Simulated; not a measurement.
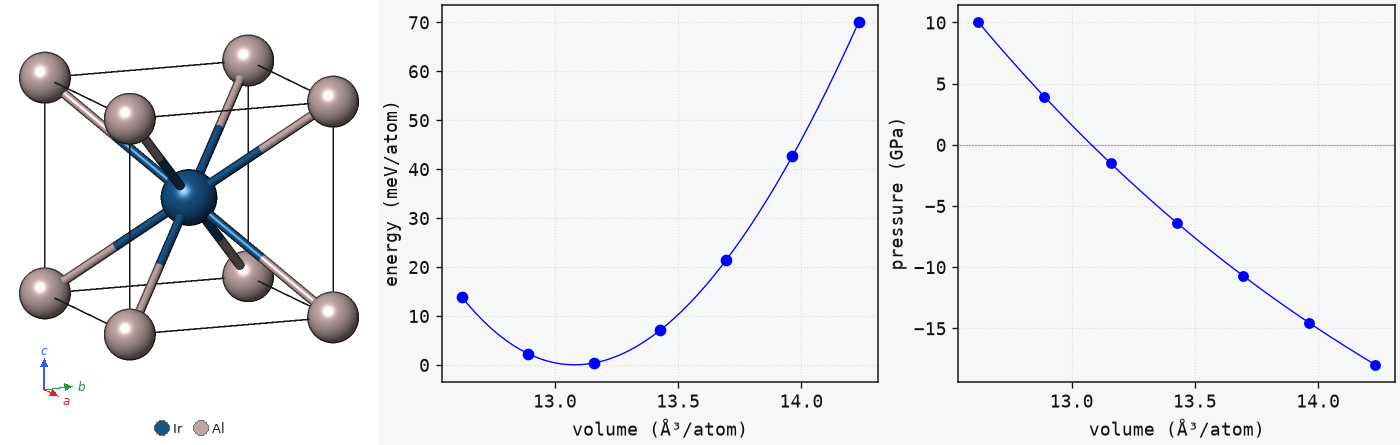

Caption: Energy and pressure against volume for AlIr, space group Pm-3m (No. 221). The conventional cell is drawn beside the plot.

A third-order Birch–Murnaghan fit gives V0 = 13.08 Å³/atom, B0 = 259 GPa and B′ = 4.6. The energy is 13.89 meV/atom at volume 12.62 Å³/atom and 70.04 meV/atom at 14.23 Å³/atom; the lowest computed point is at volume 13.16 Å³/atom (0.37 meV/atom). The pressure falls from 10.03 GPa at volume 12.62 Å³/atom to −17.99 GPa at 14.23 Å³/atom, and changes sign near 13.08 Å³/atom.

How it was computed, with an electronic-structure code: plane-wave DFT, no spin polarisation; energies at scaled volumes of the given cell, shape and fractions fixed, counted from the fit's minimum, third-order Birch-Murnaghan fit. Level: LDA.

```
       setting        value
        k mesh        9×9×9
   occupations  Fermi–Dirac
smearing width      0.05 eV
    potentials   built-in PAW
   wave cutoff       420 eV
density cutoff      1680 eV
```

Cell as given: a = 2.995 Å, b = 2.995 Å, c = 2.995 Å, α = 90.00°, β = 90.00°, γ = 90.00°; 2 atoms.

Cost: a run of the LDA equation of state behind this (2 atoms in its input) took 7 s on one thread of Intel Xeon at 2.3 GHz. The host was shared, and the program was a development build.
